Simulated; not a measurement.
# Two runs on Ni

System: Ni (1 atom in the cell).
Method of run A: DFT PBEsol, scalar-relativistic, plane waves, PAW, spin-polarised.

The structure derives from an entry of the Crystallography Open Database. Text and figures count atoms from 1; the logs count them from 0 in places.

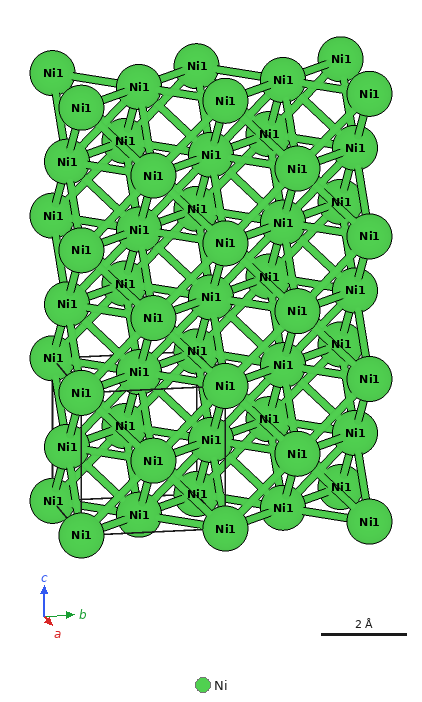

Fig. 1: The structure as given in the input (ball-and-stick view of the cell 4 times as large as that of the calculation, set on its symmetry axes, repeated 1 × 2 × 3, seen slightly off an axis; atoms are numbered from 1 in the order of the input). Near neighbours in the crystal (not all of them lie inside the picture): Ni has 12 Ni at 2.45 Å.

### The input, run A
```yaml
crystal:
  lattice:
    - [0.0, 1.7315747009, 1.7315747009]
    - [1.7315747009, 0.0, 1.7315747009]
    - [1.7315747009, 1.7315747009, 0.0]
  atoms:
    - { symbol: Ni, position: [0.0, 0.0, 0.0], spin: 0.73 }
basis:
  ecutwfc: 420
kpoints:
  mp_grid: { grid: [30, 30, 30] }
hamiltonian:
  xc: pbesol
scf:
  occupations: { method: gaussian, width: 0.15 }
output:
  forces: true
  stress: true
  eigenvalues: true
  populations: true
  write_density: true
  write_potential: true
  elf: true
  volumetric_format: npy
magnetization:
  spin_polarized: true
```

Command:
```bash
dft run input.yaml --threads 1 --pin off --max-ram 2560MiB --backend cpu --events-out ev --progress --plain --runs-dir out
```

Hardware: 1 thread of Intel Xeon (Sapphire Rapids), 32 GiB of memory available, shared host.

### Output, shortened to warnings, some set-up lines, iterations and results (run A)
```
Basis set: ecut = 420 eV, 181 PW (Γ), exchange–correlation on 36×36×36 points (8 copies of the dense FFT grid, shifted against one another)
Symmetry: 48 space group operations
k-points: 752 of 27000
Initial density: superposition of atomic densities (chi_scale 0.1, normalization cell)
[...]
SCF iter   1: F=—  HF=-5804.397368 eV  |F-HF|=—  |Δ(HF+E_count)|=         —  Δρ=1.09e-1 (↑3.28e-2 ↓1.09e-1)  dr2=1.20e0  dr2_m=1.41e-1  M=0.821 μB ∫|m|=0.876 μB  β_m=0.30  …
SCF iter   2: F=—  HF=-5804.044921 eV  |F-HF|=—  |Δ(HF+E_count)|=   3.52e-1  Δρ=5.74e-2 (↑5.74e-2 ↓3.43e-2)  dr2=4.05e-1  dr2_m=1.64e-2  M=0.723 μB ∫|m|=0.778 μB  β_m=0.25  …
SCF iter   3: F=—  HF=-5804.254003 eV  |F-HF|=—  |Δ(HF+E_count)|=   2.09e-1  Δρ=2.47e-2 (↑2.47e-2 ↓9.95e-3)  dr2=2.47e-2  dr2_m=1.71e-2  M=0.734 μB ∫|m|=0.794 μB  β_m=0.58  …
SCF iter   4: F=—  HF=-5804.890548 eV  |F-HF|=—  |Δ(HF+E_count)|=   6.37e-1  Δρ=2.51e-2 (↑9.62e-3 ↓2.51e-2)  dr2=6.87e-2  dr2_m=7.48e-3  M=0.650 μB ∫|m|=0.724 μB  β_m=0.58  …
SCF iter   5: F=—  HF=-5804.936069 eV  |F-HF|=—  |Δ(HF+E_count)|=   4.55e-2  Δρ=1.50e-2 (↑9.04e-3 ↓1.50e-2)  dr2=3.26e-2  dr2_m=1.21e-3  M=0.640 μB ∫|m|=0.715 μB  β_m=0.73  …
SCF iter   6: F=—  HF=-5804.982780 eV  |F-HF|=—  |Δ(HF+E_count)|=   4.67e-2  Δρ=1.28e-3 (↑1.28e-3 ↓2.77e-4)  dr2=1.29e-4  dr2_m=3.01e-5  M=0.621 μB ∫|m|=0.698 μB  β_m=0.82  …
SCF iter   7: F=—  HF=-5804.982855 eV  |F-HF|=—  |Δ(HF+E_count)|=   7.53e-5  Δρ=6.10e-4 (↑6.10e-4 ↓3.00e-4)  dr2=4.96e-5  dr2_m=2.73e-6  M=0.620 μB ∫|m|=0.698 μB  β_m=0.91  …
SCF iter   8: F=—  HF=-5804.982850 eV  |F-HF|=—  |Δ(HF+E_count)|=   4.79e-6  Δρ=6.71e-5 (↑3.47e-5 ↓6.71e-5)  dr2=6.90e-7  dr2_m=3.34e-8  M=0.620 μB ∫|m|=0.698 μB  β_m=0.79  …
SCF iter   9: F=—  HF=-5804.982851 eV  |F-HF|=—  |Δ(HF+E_count)|=   1.48e-7  Δρ=2.61e-5 (↑7.43e-6 ↓2.61e-5)  dr2=6.79e-8  dr2_m=1.01e-8  M=0.620 μB ∫|m|=0.698 μB  β_m=0.89  …
SCF iter  10: F=—  HF=-5804.982851 eV  |F-HF|=—  |Δ(HF+E_count)|=   2.12e-8  Δρ=3.17e-6 (↑9.10e-7 ↓3.17e-6)  dr2=9.94e-10  dr2_m=1.38e-10  M=0.620 μB ∫|m|=0.698 μB  β_m=0.95  …
SCF iter  11: F=-5804.982851 eV  HF=-5804.982851 eV  |F-HF|=3.64e-12  |Δ(HF+E_count)|=  2.02e-10  Δρ=9.67e-8 (↑9.67e-8 ↓9.26e-8)  dr2=1.33e-12  dr2_m=6.89e-14  M=0.620 μB …
SCF 1 converged in 11 iterations: F = -5804.982851 eV  dr2 = 1.33e-12
SCF converged after 11 iterations
Magnetization: 0.6203 μB (9.3101 up, 8.6899 down)
Absolute magnetization: 0.6988 μB (∫|ρ↑−ρ↓|, with the PAW one-centre terms)
Spin contamination: 0.0055 ħ² per cell (⟨S²⟩ above its minimum at these occupations)
Per-site moments (μB) at R_I (Å): [(0.6541246001284338, 1.0101367758384028)]
Free energy (F): -5804.982851 eV
Harris-Foulkes:  -5804.982851 eV  (|F-HF|=3.64e-12)
Internal energy: -5804.964172 eV  (E = F + TS)
E sigma→0 (E₀):  -5804.973511 eV
Entropy (-TS):   -0.018679 eV (-18.679 meV/atom)
Fermi energy:    19.085438 eV
--- Per-component energies (eV) ---
  E_band       = -268.365235
  E_kinetic    = 283.219620
  E_local      = -3358.081154  (includes V_loc(G=0)·N_el)
  E_nonlocal   = 635.806244
  E_hartree    = 1401.226720
  E_xc         = -84.902886
  E_vxc        = -109.893444  (∫ρ·V_xc dr)
  E_paw        = -1594.113558  (= ΣΔE_a)
  E_vpaw       = -521.870338  (= ΣTr[D̂ρ^β])
  E_aug_tail   = 0.000482  (compensation charges beyond the density's cutoff)
  E_ewald      = -3088.316929
  E_core_change = 0.197289  (= ΣΔE_core)
  E_smearing   = -0.018679  (= −TS)
  E_closure    = 0.000000  (closes the sum)
  Σ components = -5804.982851   (vs F -5804.982851, Δ=0.00e0)
--- Forces (eV/Å), atoms counted from 1 ---
  atom   1  Ni    -0.00000000    -0.00000000     0.00000000
  max |Σ_I F_I| component: 4.11e-32 eV/Å
--- Stress (GPa, compression-positive) ---
        0.031376       0.000000      -0.000000
       -0.000000       0.031376      -0.000000
       -0.000000      -0.000000       0.031376
  P = ⅓ Tr σ = 0.0314 GPa (0.314 kbar)
--- Löwdin populations: 1 site ---
  site symbol       q [e]    m [muB]
     0     Ni     17.7757     0.6470
  spilling = 0.012462 (of n_electrons = 18.000000)
```

For run B the input was changed thus:
```diff
-  mp_grid: { grid: [30, 30, 30] }
+  mp_grid: { grid: [32, 32, 32] }
```

What does this change do to the results?

The free energy of run B is 0.02 meV per atom higher, which measures how much it depends on this numerical setting. The SCF takes 10 iterations against 11. The irreducible k-points go from 752 to 897.

### Output, shortened to warnings, some set-up lines, iterations and results (run B)
```
Basis set: ecut = 420 eV, 181 PW (Γ), exchange–correlation on 36×36×36 points (8 copies of the dense FFT grid, shifted against one another)
Symmetry: 48 space group operations
k-points: 897 of 32768
Initial density: superposition of atomic densities (chi_scale 0.1, normalization cell)
[...]
SCF iter   1: F=—  HF=-5804.397499 eV  |F-HF|=—  |Δ(HF+E_count)|=         —  Δρ=1.09e-1 (↑3.25e-2 ↓1.09e-1)  dr2=1.21e0  dr2_m=1.44e-1  M=0.824 μB ∫|m|=0.878 μB  β_m=0.30  …
SCF iter   2: F=—  HF=-5804.043895 eV  |F-HF|=—  |Δ(HF+E_count)|=   3.54e-1  Δρ=5.69e-2 (↑5.69e-2 ↓3.49e-2)  dr2=4.06e-1  dr2_m=1.51e-2  M=0.720 μB ∫|m|=0.775 μB  β_m=0.25  …
SCF iter   3: F=—  HF=-5804.253222 eV  |F-HF|=—  |Δ(HF+E_count)|=   2.09e-1  Δρ=2.42e-2 (↑2.42e-2 ↓9.90e-3)  dr2=2.48e-2  dr2_m=1.59e-2  M=0.731 μB ∫|m|=0.791 μB  β_m=0.56  …
SCF iter   4: F=—  HF=-5804.882663 eV  |F-HF|=—  |Δ(HF+E_count)|=   6.29e-1  Δρ=2.39e-2 (↑1.04e-2 ↓2.39e-2)  dr2=6.76e-2  dr2_m=5.82e-3  M=0.653 μB ∫|m|=0.726 μB  β_m=0.56  …
SCF iter   5: F=—  HF=-5804.946492 eV  |F-HF|=—  |Δ(HF+E_count)|=   6.38e-2  Δρ=1.34e-2 (↑8.02e-3 ↓1.34e-2)  dr2=2.59e-2  dr2_m=9.69e-4  M=0.640 μB ∫|m|=0.715 μB  β_m=0.69  …
SCF iter   6: F=—  HF=-5804.982720 eV  |F-HF|=—  |Δ(HF+E_count)|=   3.62e-2  Δρ=6.02e-4 (↑6.02e-4 ↓5.41e-4)  dr2=7.89e-5  dr2_m=1.20e-7  M=0.624 μB ∫|m|=0.702 μB  β_m=0.77  …
SCF iter   7: F=—  HF=-5804.982828 eV  |F-HF|=—  |Δ(HF+E_count)|=   1.08e-4  Δρ=3.07e-4 (↑2.57e-4 ↓3.07e-4)  dr2=1.98e-5  dr2_m=7.92e-8  M=0.623 μB ∫|m|=0.701 μB  β_m=0.89  …
SCF iter   8: F=—  HF=-5804.982833 eV  |F-HF|=—  |Δ(HF+E_count)|=   5.29e-6  Δρ=2.83e-5 (↑1.16e-5 ↓2.83e-5)  dr2=3.94e-8  dr2_m=1.53e-8  M=0.623 μB ∫|m|=0.701 μB  β_m=0.79  …
SCF iter   9: F=—  HF=-5804.982833 eV  |F-HF|=—  |Δ(HF+E_count)|=   1.46e-8  Δρ=5.98e-6 (↑3.08e-6 ↓5.98e-6)  dr2=3.19e-9  dr2_m=3.10e-10  M=0.623 μB ∫|m|=0.701 μB  β_m=0.90  …
SCF iter  10: F=-5804.982833 eV  HF=-5804.982833 eV  |F-HF|=7.88e-10  |Δ(HF+E_count)|=  2.24e-10  Δρ=2.83e-6 (↑1.35e-6 ↓2.83e-6)  dr2=9.79e-10  dr2_m=5.91e-11  M=0.623 μB …
SCF 1 converged in 10 iterations: F = -5804.982833 eV  dr2 = 9.79e-10
SCF converged after 10 iterations
Magnetization: 0.6233 μB (9.3117 up, 8.6883 down)
Absolute magnetization: 0.7020 μB (∫|ρ↑−ρ↓|, with the PAW one-centre terms)
Spin contamination: 0.0055 ħ² per cell (⟨S²⟩ above its minimum at these occupations)
Per-site moments (μB) at R_I (Å): [(0.657245057978345, 1.0101367758384028)]
Free energy (F): -5804.982833 eV
Harris-Foulkes:  -5804.982833 eV  (|F-HF|=7.88e-10)
Internal energy: -5804.964258 eV  (E = F + TS)
E sigma→0 (E₀):  -5804.973545 eV
Entropy (-TS):   -0.018576 eV (-18.576 meV/atom)
Fermi energy:    19.085729 eV
--- Per-component energies (eV) ---
  E_band       = -268.373418
  E_kinetic    = 283.216355
  E_local      = -3358.067295  (includes V_loc(G=0)·N_el)
  E_nonlocal   = 635.802167
  E_hartree    = 1401.215882
  E_xc         = -84.903169
  E_vxc        = -109.893812  (∫ρ·V_xc dr)
  E_paw        = -1594.109039  (= ΣΔE_a)
  E_vpaw       = -521.860705  (= ΣTr[D̂ρ^β])
  E_aug_tail   = 0.000482  (compensation charges beyond the density's cutoff)
  E_ewald      = -3088.316929
  E_core_change = 0.197289  (= ΣΔE_core)
  E_smearing   = -0.018576  (= −TS)
  E_closure    = 0.000000  (closes the sum)
  Σ components = -5804.982833   (vs F -5804.982833, Δ=0.00e0)
--- Forces (eV/Å), atoms counted from 1 ---
  atom   1  Ni    -0.00000000     0.00000000     0.00000000
  max |Σ_I F_I| component: 7.40e-32 eV/Å
--- Stress (GPa, compression-positive) ---
        0.053574      -0.000000      -0.000000
        0.000000       0.053574       0.000000
        0.000000      -0.000000       0.053574
  P = ⅓ Tr σ = 0.0536 GPa (0.536 kbar)
--- Löwdin populations: 1 site ---
  site symbol       q [e]    m [muB]
     0     Ni     17.7757     0.6502
  spilling = 0.012460 (of n_electrons = 18.000000)
```

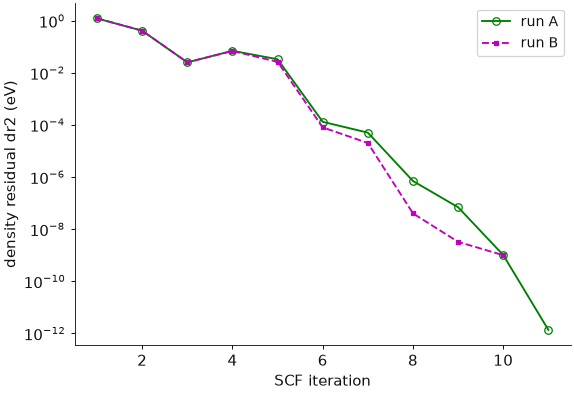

Fig. 2: Convergence of the two runs: density residual dr2 against the SCF iteration. Run A takes 11 iterations in all, and run B takes 10.

### The two runs side by side

| quantity | run A | run B |
| --- | --- | --- |
| outcome | converged | converged |
| free energy per atom (eV) | −5804.9829 | −5804.9828 |
| energy per atom, smearing taken to zero (eV) | −5804.9735 | −5804.9735 |
| gap on the mesh (eV) | 0.00 | 0.00 |
| net moment of the cell (μB) | 0.62 | 0.62 |
| absolute moment of the cell (μB) | 0.70 | 0.70 |
| pressure (GPa) | 0.03 | 0.05 |
| largest force (eV/Å) | 0.000 | 0.000 |
| SCF iterations | 11 | 10 |
| irreducible k-points | 752 | 897 |
| plane waves at Γ | 181 | 181 |
| wall time (shared host) | 16 s | 19 s |
